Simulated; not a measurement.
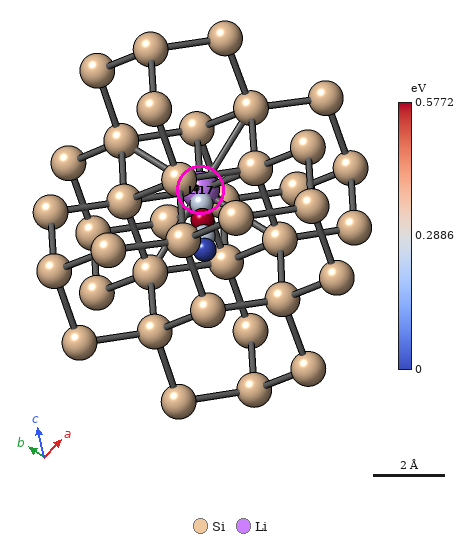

A nudged-elastic-band calculation for a defect cell of composition LiSi$_{16}$ (cell charge +1) (17 atoms in the cell). Images are numbered from 0 (start) to 4 (end). The start is drawn whole; smaller spheres mark the moving atoms (Li) in the later images, joined by lines and coloured by the energy of the image relative to the start. Style: ball-and-stick. Shown: the atoms within 5.4 Å of the middle of the path, slightly off an axis. The moving atom is ringed, with any periodic copies. Bonds to atoms that aren't drawn are left out.

Method: DFT PBEsol, scalar-relativistic, plane waves, PAW.

Input file:
```yaml
crystal:
  lattice:
    - [0.0, 5.4338342048, -5.4338342048]
    - [5.4338342048, 5.4338342048, 0.0]
    - [5.4338342048, 0.0, -5.4338342048]
  atoms:
    - { symbol: Si, position: [0.1265703944, 0.1266367615, 0.1266526949] }
    - { symbol: Si, position: [0.1265156849, 0.6168983287, 0.1266081085] }
    - { symbol: Si, position: [0.6166221345, 0.1266548599, 0.1266693125] }
    - { symbol: Si, position: [0.6250227238, 0.6250357235, 0.1214680904] }
    - { symbol: Si, position: [0.1264976297, 0.1265710291, 0.6169721005] }
    - { symbol: Si, position: [0.1215861503, 0.6249948118, 0.6249952587] }
    - { symbol: Si, position: [0.6250145055, 0.1214962048, 0.6250245792] }
    - { symbol: Si, position: [0.6249854945, 0.6250051882, 0.6250047413] }
    - { symbol: Si, position: [0.2512060389, 0.7471384271, 0.2511764932] }
    - { symbol: Si, position: [0.2489590679, 0.2492425181, 0.2493195667] }
    - { symbol: Si, position: [0.747008694, 0.7471476385, 0.2511866664] }
    - { symbol: Si, position: [0.7470430248, 0.2512215741, 0.2512098408] }
    - { symbol: Si, position: [0.2511645884, 0.7470975139, 0.7471357171] }
    - { symbol: Si, position: [0.2511967749, 0.2511753027, 0.7471615337] }
    - { symbol: Si, position: [0.7491966406, 0.7491077325, 0.7490799786] }
    - { symbol: Si, position: [0.7469967911, 0.2511865028, 0.7471694829] }
    - { symbol: Li, position: [-0.0011057154, -0.0007196412, -0.0006257301] }
total_charge: 1
basis:
  ecutwfc: 420
  xc_grid: 2
kpoints:
  mp_grid: { grid: [3, 3, 3], shift: [0.0, 0.0, 0.0] }
hamiltonian:
  xc: pbesol
scf:
  occupations: { method: gaussian, width: 0.02 }
output:
  forces: true
neb:
  images: 3
  f_tol: 0.05
  max_iterations: 70
  order_check: false
  final_atoms:
    - { symbol: Si, position: [0.1259200214, 0.1223843517, 0.1258922675] }
    - { symbol: Si, position: [0.1278642829, 0.6203978195, 0.1279024861] }
    - { symbol: Si, position: [0.6238235068, 0.1245209592, 0.1278615729] }
    - { symbol: Si, position: [0.6238133336, 0.6203429989, 0.1278523615] }
    - { symbol: Si, position: [0.1278384663, 0.1245336113, 0.6238246973] }
    - { symbol: Si, position: [0.1278305171, 0.6203527769, 0.6238134972] }
    - { symbol: Si, position: [0.6237901592, 0.1244744396, 0.6237784259] }
    - { symbol: Si, position: [0.6256804333, 0.6225211527, 0.6257574819] }
    - { symbol: Si, position: [0.2499952587, 0.749995424, 0.2499948118] }
    - { symbol: Si, position: [0.2500047413, 0.2465762208, 0.2500051882] }
    - { symbol: Si, position: [0.7483918915, 0.7450221221, 0.2581016713] }
    - { symbol: Si, position: [0.7535319096, 0.2465265377, 0.2499642765] }
    - { symbol: Si, position: [0.2580278995, 0.7450407594, 0.7484289709] }
    - { symbol: Si, position: [0.2499754208, 0.2465352895, 0.7535037952] }
    - { symbol: Si, position: [0.7483306875, 0.7449463069, 0.7483451401] }
    - { symbol: Si, position: [0.7483473051, 0.2548598508, 0.7483632385] }
    - { symbol: Li, position: [-0.1243742699, -0.1274510868, -0.1242803588] }
```

Launched with:
```bash
dft run input.yaml --threads 4 --pin off --max-ram 10240MiB --backend cpu --events-out ev --progress --plain --runs-dir out
```

### Describe the path and its energy.

The Li atom travels furthest, 2.34 Å from end to end, along [−1 −1 −1], on a straight line. At the highest image its nearest neighbour (Si) is 2.35 Å away, against 2.40 Å at the start, and the surrounding atoms stand up to 0.19 Å off the mean of their end positions. The barrier is about 0.58 eV in both directions, with image 2 at the top; the ends have the same energy. The band is converged.

Limits of the set-up: the periodic images lie only 7.7 Å apart, so the values are limited by the cell's size; the cell is charged, on a uniform background, and energies carry no finite-size correction.

The run took 2.8 min on 4 threads of Arm Neoverse N1, on a shared host, peak memory 1.4 GiB.
